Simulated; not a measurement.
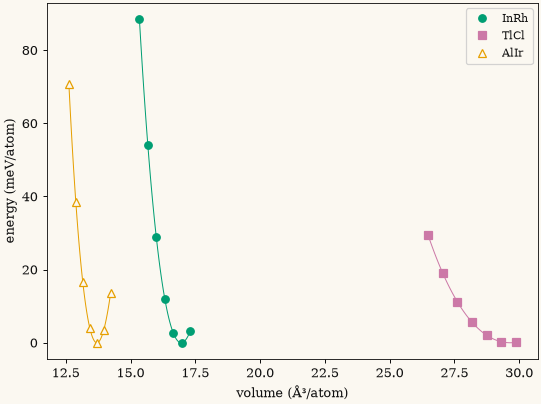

Plotted: energy against volume, with one curve for each compound, for AlIr, InRh and TlCl (all in space group Pm-3m (No. 221)).

Method: all-electron LAPW DFT, no spin polarisation; energies at scaled volumes of the given cell, shape and fractions fixed, counted from the fit's minimum, third-order Birch-Murnaghan fit. Level: PBE.

occupations Fermi–Dirac; smearing width 0.05 eV; potentials all electron LAPW, scalar relativistic.

Settings that differ: InRh: k mesh 8×8×8; TlCl: k mesh 7×7×7; AlIr: k mesh 9×9×9.

Order the curves by fitted equilibrium volume, smallest first.

AlIr 13.703, InRh 16.957, TlCl 29.655 Å³/atom.

Order the curves by fitted bulk modulus, smallest first.

TlCl 22.1, InRh 150.8, AlIr 228.2 GPa.

Keep in mind: spin-orbit coupling left out, heavy elements (TlCl).

The computed values:

InRh:
| volume (Å³/atom) | energy (meV/atom) |
| --- | --- |
| 15.34 | 88.50 |
| 15.67 | 53.96 |
| 16.00 | 28.82 |
| 16.32 | 12.05 |
| 16.65 | 2.72 |
| 16.98 | 0.02 |
| 17.30 | 3.17 |

TlCl:
| volume (Å³/atom) | energy (meV/atom) |
| --- | --- |
| 26.49 | 29.35 |
| 27.05 | 19.00 |
| 27.62 | 11.18 |
| 28.18 | 5.62 |
| 28.74 | 2.06 |
| 29.31 | 0.29 |
| 29.87 | 0.11 |

AlIr:
| volume (Å³/atom) | energy (meV/atom) |
| --- | --- |
| 12.62 | 70.87 |
| 12.89 | 38.51 |
| 13.16 | 16.62 |
| 13.43 | 4.11 |
| 13.70 | 0.00 |
| 13.96 | 3.42 |
| 14.23 | 13.58 |

Run times: 3 timed runs behind this (PBE equation of state; inputs of 2 atoms) needed 15 to 72 s of wall time each, on one thread of various AMD EPYC and Intel Xeon processors. The hosts were shared with other jobs. The program was a development build.
